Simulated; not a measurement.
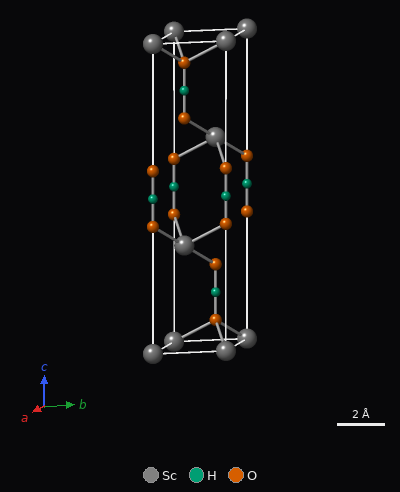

Figure 1. The structure (ball-and-stick view of the cell 3 times as large as that of the calculation, set on its symmetry axes, seen slightly off an axis). Near neighbours in the crystal (not all of them lie inside the picture): Sc has 6 O at 2.12 Å; H has 2 O at 1.20 Å; O has 1 H at 1.20 Å and 3 Sc at 2.12 Å.

# Band-structure calculation of ScHO$_{2}$ (part 1 of 2)

- system: ScHO$_{2}$ (R-3m, 4 atoms in the cell)
- method: Hartree-Fock, plane waves, PAW, no spin polarisation

The structure derives from a Materials Project entry. The geometry comes from this level: r2scan-rvv10. Figures and captions count atoms from 1; the log counts them from 0 in places.

## Input file
```yaml
crystal:
  lattice:
    - [1.601615064, 0.9246928884, 4.4731943133]
    - [-1.601615064, 0.9246928884, 4.4731943133]
    - [0.0, -1.8493857767, 4.4731943133]
  atoms:
    - { symbol: Sc, position: [0.0, 0.0, 0.0] }
    - { symbol: H, position: [0.5, 0.5, 0.5] }
    - { symbol: O, position: [0.5897940841, 0.5897940841, 0.5897940841] }
    - { symbol: O, position: [0.4102059159, 0.4102059159, 0.4102059159] }
kpoints:
  mp_grid: { grid: [6, 6, 6] }
  band_path:
    path:
      - [0.0, 0.0, 0.0]
      - [0.5, 0.5, 0.5]
      - [0.8048449209, 0.1951550791, 0.5]
      - [0.5, -0.1951550791, 0.1951550791]
      - [0.5, 0.0, 0.0]
      - [0.3475775395, -0.3475775395, 0.0]
      - [0.6524224605, 0.0, 0.3475775395]
      - [0.5, 0.0, 0.5]
      - [-0.125, 0.0, 0.125]
      - [0.0, 0.5, 0.5]
      - [0.1, -0.2, -0.2]
    npoints: 1
hamiltonian:
  xc: hf
scf:
  occupations: { method: fixed }
  n_extra_bands: 5
output:
  forces: true
  stress: true
  eigenvalues: true
```

Hardware: 2 threads of AMD EPYC (Zen 3), 64 GiB of memory available, shared host.

Launch command:
```bash
dft run input.yaml --threads 2 --pin off --max-ram 2211MiB --backend cpu --events-out ev --progress --plain --runs-dir out
```

## What the program printed
```
Warning: output.stress: scf.convergence.dr2_threshold = 1e-7 eV (the SCF's general default) is looser than the 4e-10 eV advised for a printed stress (1e-10 eV for each atom of the cell: 4). What an SCF threshold leaves in a stress goes as its square root, and in the free energy as the threshold itself, and one threshold admits the most on a small cell: of the crystals measured, under no hybrid functional and no lock of the moments, on runs that ended without the residual-converged pass, on stresses that held no estimate of that error, the worst erred by over 100 MPa in a component at 1e-7 eV an atom and by under 5 at 1e-10. Set scf.convergence.dr2_threshold to 4e-10 eV or tighter. The threshold is an SCF's pass mark: one that does not reach it within its budget of iterations ends unconverged, or closes short of it on a stop that the run arms, and scf.convergence.dr2_threshold's page says what that costs each kind of run
Warning: output.stress: scf.exx.energy_threshold = 1e-6 eV is looser than the 4e-8 eV advised for a stress under a hybrid functional (1e-8 eV for each atom of the cell: 4). Every SCF of the exchange loop can meet its threshold on dr2 while the loop round them stops early: no threshold on dr2 bounds what that leaves in the stress. Set scf.exx.energy_threshold to 4e-8 eV or tighter. The threshold is the loop's pass mark: a loop that does not reach it within its budget of cycles ends unconverged, and scf.exx.energy_threshold's page has the law
basis.fft_grid_basis auto: the FFT boxes are laid along the combinations [[1, 0, -1], [0, 1, -1], [0, 0, 1]] of the cell's own vectors, 3.203, 3.203 and 4.840 Å long. The dense box has 24×24×36 points. Along the cell's own vectors, as sized, it would have 36×36×36, 2.25 times as many. Of the 12 symmetry operations that the crystal satisfies within crystal.symmetry.tolerance (time reversal apart; of a slab, those that keep its plane) the dense box along the cell's own vectors carries 12, and the one as laid loses 8 of those. basis.fft_grid_basis: typed keeps the cell's own vectors: state it where this run's energies or levels are differenced outside the engine with another run's, or held beside a run that keeps those vectors.
scf.n_extra_bands = 5 over 12 filled bands (N_el = 24.0): the run solves 17 bands
Engine: dft, x86_64-unknown-linux-gnu
Pseudopotentials: kind: paw
Pseudopotential: Sc, paw, valence charge 11, recommended cutoff 420 eV (normal), Sc.paw
Pseudopotential: H, paw, valence charge 1, recommended cutoff 420 eV (normal), H.paw
Pseudopotential: O, paw, valence charge 6, recommended cutoff 420 eV (normal), O.paw
Functional definition: HF
  exchange = exact_x
  correlation = 0
davidson cushion auto → on  (no smearing: the cushion is to keep the highest requested band from converging to the state above it; pin scf.eigensolver.cushion to override)
Crystal: 4 atoms, lattice volume = 39.749 Å³
Basis set: ecut = 420 eV, 789 PW (Γ), FFT grids on a1−a3, a2−a3, a3
Bands: 17, of which v1, the nominal top of the filled ones, is band 12 counted from 1 (11 counted from 0)
Symmetry: 12 space group operations
Space group: R-3m (ITA 166), of the structure as read, at distance tolerance 3.4e-5 Å
k-points: 32 of 216
Non-local potential: Sc, projectors of the file, l = 0: 3, l = 1: 2, l = 2: 3, l = 3: 1
Non-local potential: H, projectors of the file, l = 0: 2, l = 1: 1
Non-local potential: O, projectors of the file, l = 0: 2, l = 1: 2, l = 2: 1
PAW form: soft (Blöchl's): semilocal exchange-correlation on the pseudo side does not see the compensation charge
PAW frozen core: Sc, regenerated for the run's functional, and the local potential with it (the file was generated under x = pbe(κ = 0.804, μ = 0.2195149727645171), c = pbe(β = 0.06672455060314922))
PAW frozen core: O, regenerated for the run's functional, and the local potential with it (the file was generated under x = pbe(κ = 0.804, μ = 0.2195149727645171), c = pbe(β = 0.06672455060314922))
PAW one-centre angular grid: Sc, 590 points (default); XC on 64 Gauss nodes
PAW one-centre angular grid: H, 110 points (default); XC on 64 Gauss nodes
PAW one-centre angular grid: O, 110 points (default); XC on 64 Gauss nodes
Initial density: superposition of atomic densities (neutral atoms: chi_scale 0, normalization atom), corrected by the library's trained network
Initial wavefunctions: pseudopotential atomic-orbital guess
Functional: x = pbe(κ = 0.804, μ = 0.2195149727645171), c = none, warm-up for x = 0 pbe(κ = 0.804, μ = 0.2195149727645171) + 1 exact, c = none
SCF iter   1: F=—  HF=-3251.699711 eV  |F-HF|=—  |Δ(HF+E_count)|=         —  Δρ=9.17e-3  dr2=2.97e-2  ethr=1.77e-3  ⟨swp⟩=5.6  Hψ=2320  notcnv=0
preconditioner: auto → none  [insulator: Δε(μ)=4.239 eV  Ē_g=17.586 eV  n_scr=14 (ndim 8)  ℏωp=27.6 eV  f_vac=0.097]
SCF iter   2: F=—  HF=-3251.698670 eV  |F-HF|=—  |Δ(HF+E_count)|=   1.04e-3  Δρ=6.76e-3  dr2=1.96e-2  ethr=1.24e-4  ⟨swp⟩=3.4  Hψ=1611  notcnv=0
iter 3 solved again at ethr=2.41e-6 eV; its pass at ethr=8.18e-5 eV (dr2=5.78e-4 eV) is discarded
SCF iter   3: F=-3251.694323 eV  HF=-3251.694188 eV  |F-HF|=1.36e-4  |Δ(HF+E_count)|=   4.48e-3  Δρ=1.73e-3  dr2=5.89e-4  ethr=2.41e-6  ⟨swp⟩=3.1  Hψ=2737  notcnv=0
SCF 1 stopped early in 3 iterations: F = -3251.694323 eV  dr2 = 5.89e-4
  greatest PAW one-centre occupation: 0.998 electrons in one spin orbital (limit 2), on the Sc atom at site 0 (counted from 0), in its partial waves of l = 0
Initial density: handed on by an earlier stage of this run
Initial wavefunctions: those handed on with the density
Functional: x = 0 pbe(κ = 0.804, μ = 0.2195149727645171) + 1 exact, c = none
Frozen-core exchange: fock
SCF iter   1: F=—  HF=-3254.911956 eV  |F-HF|=—  |Δ(HF+E_count)|=         —  Δρ=3.30e-2  dr2=5.75e-1  ethr=2.45e-5  ⟨swp⟩=7.3  Hψ=2817  notcnv=0
preconditioner: auto → none  [insulator: Δε(μ)=15.074 eV  Ē_g=27.009 eV  n_scr=14 (ndim 8)  ℏωp=23.6 eV  f_vac=0.093]
SCF iter   2: F=—  HF=-3254.619518 eV  |F-HF|=—  |Δ(HF+E_count)|=   2.92e-1  Δρ=1.42e-2  dr2=2.15e-1  ethr=2.45e-5  ⟨swp⟩=5.0  Hψ=2361  notcnv=0
SCF iter   3: F=—  HF=-3255.201134 eV  |F-HF|=—  |Δ(HF+E_count)|=   5.82e-1  Δρ=1.16e-2  dr2=8.20e-2  ethr=2.45e-5  ⟨swp⟩=5.0  Hψ=2253  notcnv=0
SCF iter   4: F=—  HF=-3255.244685 eV  |F-HF|=—  |Δ(HF+E_count)|=   4.36e-2  Δρ=7.28e-3  dr2=2.58e-2  ethr=2.45e-5  ⟨swp⟩=4.0  Hψ=1943  notcnv=0
SCF iter   5: F=—  HF=-3255.237489 eV  |F-HF|=—  |Δ(HF+E_count)|=   7.20e-3  Δρ=1.39e-3  dr2=1.51e-3  ethr=2.45e-5  ⟨swp⟩=4.0  Hψ=1902  notcnv=0
SCF iter   6: F=—  HF=-3255.239959 eV  |F-HF|=—  |Δ(HF+E_count)|=   2.47e-3  Δρ=2.14e-3  dr2=1.38e-3  ethr=1.34e-6  ⟨swp⟩=4.3  Hψ=2068  notcnv=0
SCF iter   7: F=-3255.239267 eV  HF=-3255.239376 eV  |F-HF|=1.09e-4  |Δ(HF+E_count)|=   5.83e-4  Δρ=6.94e-4  dr2=1.29e-4  ethr=1.34e-6  ⟨swp⟩=4.4  Hψ=1740  notcnv=0
SCF 2 stopped early in 7 iterations: F = -3255.239267 eV  dr2 = 1.29e-4
  Residual-converged pass: ⟨swp⟩=3.3  Hψ=1452  notcnv=0  max |occ|·‖R‖ = 6.5e-6 eV (tolerance 6.7e-6 eV)  dr2=1.29e-4  dr2_onsite=1.15e-5  max |Δocc| = 0.0e0
  greatest PAW one-centre occupation: 0.999 electrons in one spin orbital (limit 2), on the Sc atom at site 0 (counted from 0), in its partial waves of l = 1
hybrid outer 1: dexx = +9.826e-1 eV, tail = 5.04e-3 eV
Frozen-core exchange: fock
SCF iter   1: F=—  HF=-3255.231912 eV  |F-HF|=—  |Δ(HF+E_count)|=         —  Δρ=5.10e-4  dr2=8.92e-5  ethr=1.05e-4  ⟨swp⟩=3.2  Hψ=1425  notcnv=0
preconditioner: auto → none  [insulator: Δε(μ)=15.009 eV  Ē_g=25.978 eV  n_scr=14 (ndim 8)  ℏωp=23.6 eV  f_vac=0.110]
SCF iter   2: F=—  HF=-3255.232247 eV  |F-HF|=—  |Δ(HF+E_count)|=   3.36e-4  Δρ=3.52e-4  dr2=2.58e-5  ethr=1.72e-7  ⟨swp⟩=4.5  Hψ=2165  notcnv=0
SCF iter   3: F=—  HF=-3255.232285 eV  |F-HF|=—  |Δ(HF+E_count)|=   3.78e-5  Δρ=1.33e-4  dr2=8.51e-6  ethr=6.97e-8  ⟨swp⟩=4.3  Hψ=1919  notcnv=0
SCF iter   4: F=—  HF=-3255.232281 eV  |F-HF|=—  |Δ(HF+E_count)|=   4.52e-6  Δρ=4.75e-5  dr2=3.89e-7  ethr=2.88e-8  ⟨swp⟩=4.5  Hψ=1538  notcnv=0  defer=3
SCF iter   5: F=—  HF=-3255.232281 eV  |F-HF|=—  |Δ(HF+E_count)|=   1.97e-7  Δρ=3.99e-5  dr2=4.23e-7  ethr=1.18e-9  ⟨swp⟩=4.7  Hψ=1765  notcnv=0  defer=2
SCF iter   6: F=—  HF=-3255.232281 eV  |F-HF|=—  |Δ(HF+E_count)|=   2.18e-7  Δρ=2.54e-6  dr2=1.78e-9  ethr=1.18e-9  ⟨swp⟩=4.7  Hψ=1590  notcnv=0  defer=5
SCF iter   7: F=-3255.232281 eV  HF=-3255.232281 eV  |F-HF|=2.53e-10  |Δ(HF+E_count)|=   1.83e-9  Δρ=1.06e-6  dr2=3.61e-10  ethr=4.47e-12  ⟨swp⟩=5.8  Hψ=2061  notcnv=0  defer=4  reapply=1
SCF 3 converged in 7 iterations: F = -3255.232281 eV  dr2 = 3.61e-10
  Residual-converged pass: ⟨swp⟩=2.0  Hψ=1029  notcnv=0  max |occ|·‖R‖ = 5.2e-7 eV (tolerance 5.7e-7 eV)  dr2=3.61e-10  dr2_onsite=1.90e-11  max |Δocc| = 0.0e0
  greatest PAW one-centre occupation: 0.999 electrons in one spin orbital (limit 2), on the Sc atom at site 0 (counted from 0), in its partial waves of l = 0
hybrid outer 2: dexx = +4.676e-4 eV, tail = 2.02e-5 eV, Δε = 3.53e-2 eV (about 2.44e-3 eV left of the loop's levels), ΔF = 1.04e-1 eV/Å (tail 3.00e-2)
Frozen-core exchange: fock
SCF iter   1: F=—  HF=-3255.232255 eV  |F-HF|=—  |Δ(HF+E_count)|=         —  Δρ=1.05e-4  dr2=1.98e-6  ethr=4.21e-7  ⟨swp⟩=3.7  Hψ=1473  notcnv=0
preconditioner: auto → none  [insulator: Δε(μ)=14.992 eV  Ē_g=25.968 eV  n_scr=14 (ndim 8)  ℏωp=23.6 eV  f_vac=0.110]
SCF iter   2: F=—  HF=-3255.232257 eV  |F-HF|=—  |Δ(HF+E_count)|=   2.14e-6  Δρ=6.00e-5  dr2=5.04e-7  ethr=6.09e-9  ⟨swp⟩=4.6  Hψ=1888  notcnv=0  defer=2
SCF iter   3: F=—  HF=-3255.232257 eV  |F-HF|=—  |Δ(HF+E_count)|=   2.28e-7  Δρ=2.24e-5  dr2=2.01e-7  ethr=1.72e-9  ⟨swp⟩=4.7  Hψ=1946  notcnv=0
SCF iter   4: F=—  HF=-3255.232257 eV  |F-HF|=—  |Δ(HF+E_count)|=   1.02e-7  Δρ=1.16e-5  dr2=3.18e-8  ethr=7.19e-10  ⟨swp⟩=4.4  Hψ=1643  notcnv=0  defer=7
SCF iter   5: F=—  HF=-3255.232257 eV  |F-HF|=—  |Δ(HF+E_count)|=   5.01e-9  Δρ=6.83e-6  dr2=1.31e-8  ethr=1.13e-10  ⟨swp⟩=4.7  Hψ=1418  notcnv=0  defer=5
SCF iter   6: F=-3255.232257 eV  HF=-3255.232257 eV  |F-HF|=3.19e-10  |Δ(HF+E_count)|=   5.30e-9  Δρ=1.27e-6  dr2=3.50e-10  ethr=4.90e-11  ⟨swp⟩=4.7  Hψ=1611  notcnv=0  defer=5
SCF 4 converged in 6 iterations: F = -3255.232257 eV  dr2 = 3.50e-10
  Residual-converged pass: ⟨swp⟩=3.0  Hψ=1101  notcnv=0  max |occ|·‖R‖ = 5.7e-7 eV (tolerance 5.7e-7 eV)  dr2=3.50e-10  dr2_onsite=5.21e-11  max |Δocc| = 0.0e0
hybrid outer 3: dexx = +4.540e-6 eV, tail = 1.39e-7 eV, Δε = 3.71e-3 eV (about 3.35e-4 eV left of the loop's levels), ΔF = 6.12e-3 eV/Å (tail 2.48e-3)
Frozen-core exchange: fock
SCF iter   1: F=—  HF=-3255.232257 eV  |F-HF|=—  |Δ(HF+E_count)|=         —  Δρ=3.73e-6  dr2=2.89e-9  ethr=2.90e-9  ⟨swp⟩=4.4  Hψ=1515  notcnv=0
preconditioner: auto → none  [insulator: Δε(μ)=14.993 eV  Ē_g=25.969 eV  n_scr=14 (ndim 8)  ℏωp=23.6 eV  f_vac=0.110]
SCF iter   2: F=-3255.232257 eV  HF=-3255.232257 eV  |F-HF|=2.51e-10  |Δ(HF+E_count)|=   8.99e-9  Δρ=1.90e-6  dr2=5.32e-10  ethr=6.37e-12  ⟨swp⟩=5.5  Hψ=2132  notcnv=0  defer=4
SCF 5 converged in 2 iterations: F = -3255.232257 eV  dr2 = 5.32e-10
  Residual-converged pass: ⟨swp⟩=2.1  Hψ=973  notcnv=0  max |occ|·‖R‖ = 5.5e-7 eV (tolerance 5.7e-7 eV)  dr2=5.32e-10  dr2_onsite=2.27e-10  max |Δocc| = 0.0e0
```

The run behind this (4 atoms in its input) needed 98 s on 2 threads of AMD EPYC 7R43 (Zen 3). The machine was shared with other jobs. The program was a development build.
